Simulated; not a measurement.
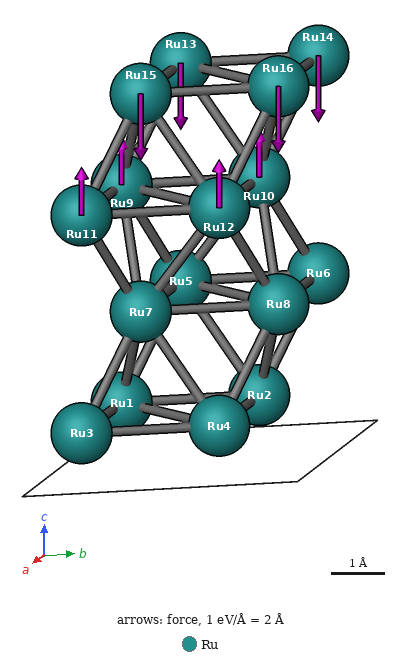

Starting geometry of a slab of composition Ru (cut from the P6_3/mmc phase) with the computed forces as purple arrows. The picture is a ball-and-stick view of the cell of the calculation, outlined in the plane, without the vacuum, seen slightly off an axis.

Case: clean slab, lower half held. The slab is the (0 0 1) face of Ru. 8 atoms are held fixed.

The calculation used DFT PBE, scalar-relativistic, plane waves, PAW. Set-up: plane-wave cutoff 420 eV; k-point mesh 6 × 6 × 1; occupations gaussian; smearing width 0.1 eV; no spin polarisation; dipole correction; atoms relaxed in a fixed cell; force threshold 0.03 eV/Å; at most 70 steps.

Q: What follows when this structure is relaxed?

A: It isn't relaxed: the largest force vector, on Ru atoms, is 0.67 eV/Å. The final displacements follow the starting forces only in part (cosine between the two patterns 0.75). The largest moves, 0.079 Å, are those of Ru13, Ru14, Ru15 and Ru16. Ru13 goes along the normal (−c). The lattice vectors keep their values. Near-neighbour distances that change, for instance: Ru10–Ru13 2.661 → 2.604 Å. After 3 geometry steps the energy has fallen by 0.102 eV per cell of the calculation. Largest force component left free by the constraints: 0.67 eV/Å at the start, 0.00067 eV/Å at the end. The run took 95 s on 4 threads of Arm Neoverse V1, with other jobs on the host, peak memory 2 GiB.
